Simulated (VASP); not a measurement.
C (slab)

```yaml
crystal:
  lattice:
    - [2.52207, 0.00000, 0.00000]
    - [-2.52207, 3.56674, 0.00000]
    - [0.00000, 0.00000, 24.82723]
  atoms:
    - { symbol: C, position: [0.96997, 0.46997, 0.32976] }
    - { symbol: C, position: [0.28003, 0.28003, 0.32976] }
    - { symbol: C, position: [0.99027, 0.99027, 0.37217] }
    - { symbol: C, position: [0.25973, 0.75973, 0.37217] }
    - { symbol: C, position: [0.99916, 0.49916, 0.42414] }
    - { symbol: C, position: [0.25084, 0.25084, 0.42414] }
    - { symbol: C, position: [0.99948, 0.99948, 0.47460] }
    - { symbol: C, position: [0.25052, 0.75052, 0.47460] }
    - { symbol: C, position: [0.99948, 0.49948, 0.52540] }
    - { symbol: C, position: [0.25052, 0.25052, 0.52540] }
    - { symbol: C, position: [0.99916, 0.99916, 0.57586] }
    - { symbol: C, position: [0.25084, 0.75084, 0.57586] }
    - { symbol: C, position: [0.99027, 0.49027, 0.62783] }
    - { symbol: C, position: [0.25973, 0.25973, 0.62783] }
    - { symbol: C, position: [0.96997, 0.96997, 0.67024] }
    - { symbol: C, position: [0.28003, 0.78003, 0.67024] }
```

All numbers below come from Kohn-Sham DFT of a periodic cell, PBEsol, VASP PAW PBE potentials, recommended in VASP.

In a PAW calculation such maps are meaningful between the atoms, not at the nuclei.

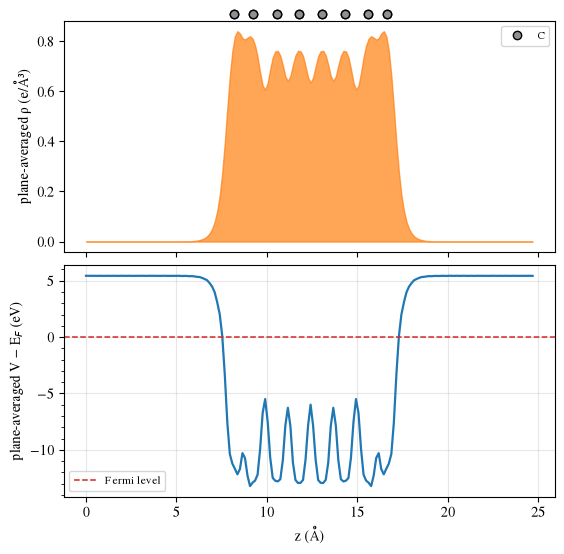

Figure 1. Plane average of the electrostatic potential (local pseudopotential plus Hartree) felt by an electron and of the valence electron density across the slab. Circles mark the heights of the atoms.

Question: How far above the Fermi level of the calculation is the vacuum level?

Answer: 5.4 eV.

Question: What are the slab's thickness and the vacuum gap?

Answer: The outermost nuclei are 8.5 Å apart, in 8 atomic planes; the rest of the cell's height, 16.4 Å, is vacuum.

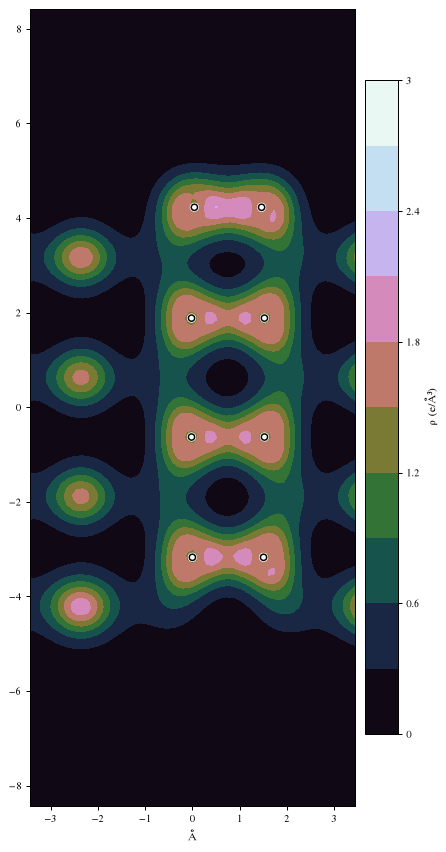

Figure 2. Valence charge density (pseudo) on the (110) plane of the calculation cell, a cut from vacuum to vacuum. Circles mark the nuclei in the plane (C).

Question: What does the map show?

Answer: Atoms in the plane: C.
Atoms just off the plane (C, 0.6 Å away) can leave unmarked features too.
C–C (1.43 Å): the density is about 2 e/Å³ at the midpoint.
C–C (1.54 Å): ρ at the midpoint is about 1.6 e/Å³.
The density dies away to nearly zero in the vacuum.

The VASP run behind this took 2.7 min on 8 MPI ranks of Intel Xeon Platinum 8259CL (Skylake/Cascade Lake). Launch command: `mpirun -np 8 vasp_std > vasp.out`. The host was shared with other jobs, which can slow a run.
